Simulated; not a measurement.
**Two runs on VO$_{2}$**

System: VO$_{2}$ (P2/m, 6 atoms in the cell).
Method of run A: DFT PBE, scalar-relativistic, plane waves, PAW, spin-polarised.

The structure derives from an entry of the Crystallography Open Database. Text and figures count atoms from 1; the logs count them from 0 in places.

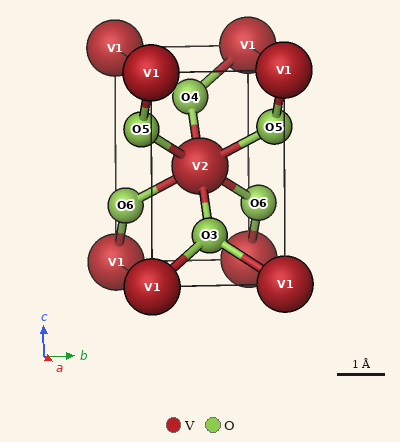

Figure 1. The starting structure (ball-and-stick view of the cell of the calculation, seen at an oblique angle; atoms are numbered from 1 in the order of the input).

**Input, run A**
```yaml
crystal:
  lattice:
    - [4.506, 0.0, 0.0]
    - [0.0, 2.899, 0.0]
    - [-0.14422, 0.0, 4.61475]
  atoms:
    - { symbol: V, position: [0.0, 0.0, 0.0], spin: 0.92 }
    - { symbol: V, position: [0.5, 0.5, 0.5], spin: 0.92 }
    - { symbol: O, position: [0.761, 0.5, 0.206] }
    - { symbol: O, position: [0.239, 0.5, 0.794] }
    - { symbol: O, position: [0.726, 0.0, 0.704] }
    - { symbol: O, position: [0.274, 0.0, 0.296] }
basis:
  ecutwfc: 420
kpoints:
  mp_grid: { grid: [8, 12, 8] }
hamiltonian:
  xc: pbe
scf:
  occupations: { method: gaussian, width: 0.1 }
output:
  forces: true
  stress: true
  eigenvalues: true
  populations: true
magnetization:
  spin_polarized: true
relax:
  adjacent_minimum: "off"
  f_tol: 0.01
  max_steps: 40
```

Launched with:
```bash
dft run input.yaml --threads 1 --pin off --max-ram 2560MiB --backend cpu --events-out ev --progress --plain --runs-dir out
```

Hardware: 1 thread of Intel Xeon (Sapphire Rapids), 32 GiB of memory available, shared host.

**Output, shortened to warnings, some set-up lines, iterations and results (run A)**
```
Warning: output.stress: scf.convergence.dr2_threshold = 1e-7 eV (the SCF's general default) is looser than the 6e-10 eV advised for a printed stress (1e-10 eV for each atom of the cell: 6). What an SCF threshold leaves in a stress goes as its square root, and in the free energy as the threshold itself, and one threshold admits the most on a small cell: of the crystals measured, under no hybrid …
Basis set: ecut = 420 eV, 1169 PW (Γ), exchange–correlation on 64×40×64 points (8 copies of the dense FFT grid, shifted against one another)
Symmetry: 4 space group operations
k-points: 238 of 768
Initial density: superposition of atomic densities (chi_scale 0.1, normalization cell, long waves kept (reshape's long-wave potential 0.00 eV rms))
[...]
SCF iter   1: F=—  HF=-8098.639151 eV  |F-HF|=—  |Δ(HF+E_count)|=         —  Δρ=2.94e-2 (↑2.86e-2 ↓2.94e-2)  dr2=1.35e0  dr2_m=7.89e-2  M=1.707 μB ∫|m|=1.936 μB  β_m=0.30  …
SCF iter   2: F=—  HF=-8098.085410 eV  |F-HF|=—  |Δ(HF+E_count)|=   5.54e-1  Δρ=2.30e-2 (↑2.30e-2 ↓2.03e-2)  dr2=7.29e-1  dr2_m=5.19e-2  M=1.754 μB ∫|m|=2.000 μB  β_m=0.56  …
SCF iter   3: F=—  HF=-8098.211334 eV  |F-HF|=—  |Δ(HF+E_count)|=   1.26e-1  Δρ=9.84e-3 (↑9.84e-3 ↓8.71e-3)  dr2=1.93e-1  dr2_m=1.18e-2  M=1.873 μB ∫|m|=2.155 μB  β_m=0.68  …
SCF iter   4: F=—  HF=-8098.186915 eV  |F-HF|=—  |Δ(HF+E_count)|=         —  Δρ=5.95e-3 (↑4.81e-3 ↓5.95e-3)  dr2=2.87e-2  dr2_m=9.87e-3  M=1.993 μB ∫|m|=2.392 μB  β_m=0.68  …
SCF iter   5: F=—  HF=-8098.199853 eV  |F-HF|=—  |Δ(HF+E_count)|=   1.29e-2  Δρ=2.96e-3 (↑2.09e-3 ↓2.96e-3)  dr2=1.08e-2  dr2_m=1.71e-3  M=1.996 μB ∫|m|=2.417 μB  β_m=0.84  …
[... 44 lines ...]
relax step   4: F+E_penalty+E_count = -8098.68453983 eV  Δ(F+E_penalty+E_count) = -7.005e-4 eV  max|allowed force component| = 8.823e-3 eV/Å  Δτ_max = 0.0072 Å  (10 SCF …
SCF iter   1: F=—  HF=-8098.684540 eV  |F-HF|=—  |Δ(HF+E_count)|=         —  Δρ=1.05e-6 (↑1.05e-6 ↓5.47e-7)  dr2=1.26e-9  dr2_m=1.13e-10  M=2.000 μB ∫|m|=2.474 μB  β_m=0.65  …
SCF iter   2: F=-8098.684540 eV  HF=-8098.684540 eV  |F-HF|=2.00e-8  |Δ(HF+E_count)|=   2.34e-9  Δρ=4.04e-6 (↑4.04e-6 ↓6.40e-7)  dr2=2.19e-8  dr2_m=1.82e-9  M=2.000 μB …
SCF 5 converged in 2 iterations: F = -8098.684540 eV  dr2 = 2.19e-8
relax step   5: F+E_penalty+E_count = -8098.68453988 eV  Δ(F+E_penalty+E_count) = -4.900e-8 eV  max|allowed force component| = 8.798e-3 eV/Å  Δτ_max = 0.0000 Å  (2 SCF iters, …
SCF converged after 2 iterations
Magnetization: 2.0000 μB (26.0000 up, 24.0000 down)
Absolute magnetization: 2.4743 μB (∫|ρ↑−ρ↓|, with the PAW one-centre terms)
Spin contamination: 0.0438 ħ² per cell (⟨S²⟩ above its minimum at these occupations)
Per-site moments (μB) at R_I (Å): [(0.8092769243285838, 0.7887378210493367), (0.8727447237965171, 0.7931694026820678), (-0.05325770957255054, 0.8033608423699521), (-0.05325770957255043, 0.8033608423699522), (-0.05232007446588089, 0.788737821049337), (-0.05232007446588093, 0.7887378210493367)]
Free energy (F): -8098.684540 eV
Harris-Foulkes:  -8098.684540 eV  (|F-HF|=2.00e-8)
Internal energy: -8098.667902 eV  (E = F + TS)
E sigma→0 (E₀):  -8098.676221 eV
Entropy (-TS):   -0.016638 eV (-2.773 meV/atom)
Fermi energy:    10.651027 eV
--- Per-component energies (eV) ---
  E_band       = -458.341100
  E_kinetic    = 1367.345461
  E_local      = -3593.911325  (includes V_loc(G=0)·N_el)
  E_nonlocal   = 91.853421
  E_hartree    = 1454.484280
  E_xc         = -554.711994
  E_vxc        = -705.599329  (∫ρ·V_xc dr)
  E_paw        = -2851.088543  (= ΣΔE_a)
  E_vpaw       = -527.008969  (= ΣTr[D̂ρ^β])
  E_aug_tail   = 0.010353  (compensation charges beyond the density's cutoff)
  E_ewald      = -4012.649555
  E_smearing   = -0.016638  (= −TS)
  E_closure    = -0.000000  (closes the sum)
  Σ components = -8098.684540   (vs F -8098.684540, Δ=0.00e0)
--- Forces (eV/Å), atoms counted from 1 ---
  atom   1  V      0.00000000     0.00000000     0.00000000
  atom   2  V      0.00000000     0.00000000     0.00000000
  atom   3  O     -0.00879790     0.00000000     0.00786722
  atom   4  O      0.00879790     0.00000000    -0.00786722
  atom   5  O     -0.00135781     0.00000000    -0.00287942
  atom   6  O      0.00135781     0.00000000     0.00287942
  max |Σ_I F_I| component: 1.30e-18 eV/Å
--- Stress (GPa, compression-positive) ---
        0.718759       0.000000       6.780632
        0.000000      -7.372731       0.000000
        6.780632       0.000000      -1.231988
  P = ⅓ Tr σ = -2.6287 GPa (-26.287 kbar)
--- Relaxed structure (5 steps of the walk, 5 accepted, 0 SCFs on fresh bases) ---
  F+E_penalty+E_count = -8098.68453988 eV   max|allowed force component| = 8.798e-3 eV/Å
  atoms:
    - { symbol: V, position: [-5.473946982207936e-19, 0.0, -6.265140675648038e-20] }
    - { symbol: V, position: [0.5, 0.49999999999999994, 0.49999999999999994] }
    - { symbol: O, position: [0.7967530066693295, 0.49999999999999994, 0.19395285006219326] }
    - { symbol: O, position: [0.20324699333067062, 0.49999999999999994, 0.8060471499378067] }
    - { symbol: O, position: [0.7035411562150793, 0.0, 0.6945130921274123] }
[...]
```

The input of run B differs as follows (lines with − go, lines with + come):
```diff
-    - { symbol: V, position: [0.0, 0.0, 0.0], spin: 0.92 }
-    - { symbol: V, position: [0.5, 0.5, 0.5], spin: 0.92 }
+    - { symbol: V, position: [0.0, 0.0, 0.0], spin: 0.89 }
+    - { symbol: V, position: [0.5, 0.5, 0.5], spin: 0.82 }
-  mp_grid: { grid: [8, 12, 8] }
+  mp_grid: { grid: [4, 8, 4] }
-  f_tol: 0.01
-  max_steps: 40
+  f_tol: 0.05
+  max_steps: 80
+  cell: { stress_tol: 0.5 }
```

What does this change do to the results?

With the same functional and potentials, run B lies 12.7 meV per atom lower (other lines of the input change too). The pressure goes from −2.63 to −0.14 GPa. The volume per atom goes from 10.05 to 9.94 Å³. The SCF takes 56 iterations over all geometry steps against 44. The irreducible k-points go from 238 to 50. On the same kind of shared host run B took about 0.27 times as long.

**Output, shortened to warnings, some set-up lines, iterations and results (run B)**
```
Basis set: ecut = 420 eV, 1169 PW (Γ), exchange–correlation on 64×40×64 points (8 copies of the dense FFT grid, shifted against one another)
Symmetry: 4 space group operations
k-points: 50 of 128
Initial density: superposition of atomic densities (chi_scale 0.1, normalization cell, long waves kept (reshape's long-wave potential 0.00 eV rms))
[...]
SCF iter   1: F=—  HF=-8098.632307 eV  |F-HF|=—  |Δ(HF+E_count)|=         —  Δρ=2.92e-2 (↑2.91e-2 ↓2.92e-2)  dr2=1.35e0  dr2_m=8.07e-2  M=1.658 μB ∫|m|=1.851 μB  β_m=0.30  …
SCF iter   2: F=—  HF=-8098.080837 eV  |F-HF|=—  |Δ(HF+E_count)|=   5.51e-1  Δρ=2.37e-2 (↑2.37e-2 ↓2.00e-2)  dr2=7.28e-1  dr2_m=5.68e-2  M=1.714 μB ∫|m|=1.925 μB  β_m=0.57  …
SCF iter   3: F=—  HF=-8098.214541 eV  |F-HF|=—  |Δ(HF+E_count)|=   1.34e-1  Δρ=1.01e-2 (↑1.01e-2 ↓8.95e-3)  dr2=1.90e-1  dr2_m=1.48e-2  M=1.851 μB ∫|m|=2.105 μB  β_m=0.68  …
SCF iter   4: F=—  HF=-8098.191832 eV  |F-HF|=—  |Δ(HF+E_count)|=         —  Δρ=5.73e-3 (↑4.46e-3 ↓5.73e-3)  dr2=2.79e-2  dr2_m=8.31e-3  M=1.970 μB ∫|m|=2.356 μB  β_m=0.68  …
SCF iter   5: F=—  HF=-8098.205699 eV  |F-HF|=—  |Δ(HF+E_count)|=   1.39e-2  Δρ=2.97e-3 (↑2.07e-3 ↓2.97e-3)  dr2=1.04e-2  dr2_m=1.74e-3  M=1.975 μB ∫|m|=2.388 μB  β_m=0.84  …
[... 56 lines ...]
SCF iter   5: F=—  HF=-8098.760659 eV  |F-HF|=—  |Δ(HF+E_count)|=   4.17e-8  Δρ=1.89e-6 (↑1.89e-6 ↓1.58e-6)  dr2=6.67e-9  dr2_m=8.06e-11  M=1.999 μB ∫|m|=2.428 μB  β_m=0.94  …
SCF iter   6: F=—  HF=-8098.760659 eV  |F-HF|=—  |Δ(HF+E_count)|=   1.11e-9  Δρ=9.45e-7 (↑9.45e-7 ↓5.56e-7)  dr2=7.92e-10  dr2_m=4.65e-11  M=1.999 μB ∫|m|=2.428 μB  β_m=0.85  …
SCF iter   7: F=-8098.760659 eV  HF=-8098.760659 eV  |F-HF|=4.98e-9  |Δ(HF+E_count)|=  6.27e-10  Δρ=2.14e-6 (↑2.14e-6 ↓2.65e-7)  dr2=5.48e-9  dr2_m=5.10e-10  M=1.999 μB …
SCF 5 converged in 7 iterations: F = -8098.760659 eV  dr2 = 5.48e-9
relax step   5: F+E_penalty+E_count = -8098.76065866 eV  Δ(F+E_penalty+E_count) = +6.190e-4 eV  max|allowed force component| = 1.824e-2 eV/Å  Δτ_max = 0.0000 Å  P = -0.144 …
basis re-selected at this cell: Δ(F+E_penalty+E_count) = +6.190e-4 eV, ΔP = -0.016 GPa vs the last step (what re-selecting the basis moved, of the pressure what is left beyond the Pulay correction that the steps carried, after the strain that the cell walked since its last selection, with what the …
SCF converged after 7 iterations
Magnetization: 1.9990 μB (25.9995 up, 24.0005 down)
Absolute magnetization: 2.4284 μB (∫|ρ↑−ρ↓|, with the PAW one-centre terms)
Spin contamination: 0.0407 ħ² per cell (⟨S²⟩ above its minimum at these occupations)
Per-site moments (μB) at R_I (Å): [(0.8322934659759028, 0.7935802091973484), (0.8325445505848035, 0.7933527219840361), (-0.046987706824739156, 0.7935802091973485), (-0.0469877068247393, 0.7935802091973484), (-0.046973290046828056, 0.7933527219840361), (-0.046973290046828056, 0.7933527219840361)]
Free energy (F): -8098.760659 eV
Harris-Foulkes:  -8098.760659 eV  (|F-HF|=4.98e-9)
Internal energy: -8098.746336 eV  (E = F + TS)
E sigma→0 (E₀):  -8098.753497 eV
Entropy (-TS):   -0.014323 eV (-2.387 meV/atom)
Fermi energy:    10.840594 eV
--- Per-component energies (eV) ---
  E_band       = -451.786413
  E_kinetic    = 1369.021025
  E_local      = -3588.216299  (includes V_loc(G=0)·N_el)
  E_nonlocal   = 91.895703
  E_hartree    = 1454.552351
  E_xc         = -555.149486
  E_vxc        = -706.207612  (∫ρ·V_xc dr)
  E_paw        = -2851.360268  (= ΣΔE_a)
  E_vpaw       = -527.394082  (= ΣTr[D̂ρ^β])
  E_aug_tail   = 0.010404  (compensation charges beyond the density's cutoff)
  E_ewald      = -4019.499766
  E_smearing   = -0.014323  (= −TS)
  E_closure    = 0.000000  (closes the sum)
  Σ components = -8098.760659   (vs F -8098.760659, Δ=0.00e0)
--- Forces (eV/Å), atoms counted from 1 ---
  atom   1  V     -0.00000000     0.00000000     0.00000000
  atom   2  V      0.00000000     0.00000000     0.00000000
  atom   3  O      0.01824316    -0.00000000    -0.00825509
  atom   4  O     -0.01824316     0.00000000     0.00825509
  atom   5  O     -0.01516310     0.00000000    -0.00473198
  atom   6  O      0.01516310    -0.00000000     0.00473198
  max |Σ_I F_I| component: 1.73e-18 eV/Å
--- Stress (GPa, compression-positive) ---
       -0.050425       0.000000       0.118494
        0.000000      -0.347077       0.000000
        0.118494       0.000000      -0.033778
[...]
```

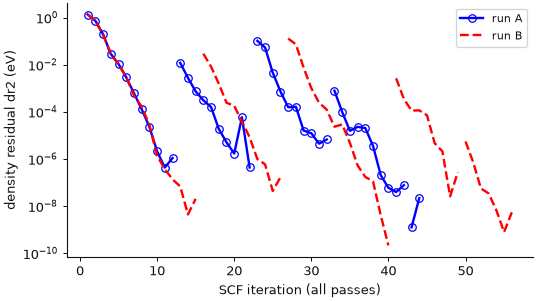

Figure 2. Convergence of the two runs: density residual dr2 against the SCF iteration. A break in a curve parts two SCF passes. Run A takes 44 iterations in all, and run B takes 56.

**The two runs side by side**

| quantity | run A | run B |
| --- | --- | --- |
| outcome | converged | converged |
| free energy per atom (eV) | −1349.7808 | −1349.7934 |
| energy per atom, smearing taken to zero (eV) | −1349.7794 | −1349.7922 |
| gap on the mesh (eV) | 0.00 | 0.00 |
| net moment of the cell (μB) | 2.00 | 2.00 |
| absolute moment of the cell (μB) | 2.47 | 2.43 |
| pressure (GPa) | −2.63 | −0.14 |
| volume per atom (Å³) | 10.05 | 9.94 |
| largest force (eV/Å) | 0.012 | 0.020 |
| SCF iterations | 44 | 56 |
| irreducible k-points | 238 | 50 |
| wall time (shared host) | 2.5 min | 41 s |

For run A: Warnings: the SCF threshold is looser than advised for the printed stress.
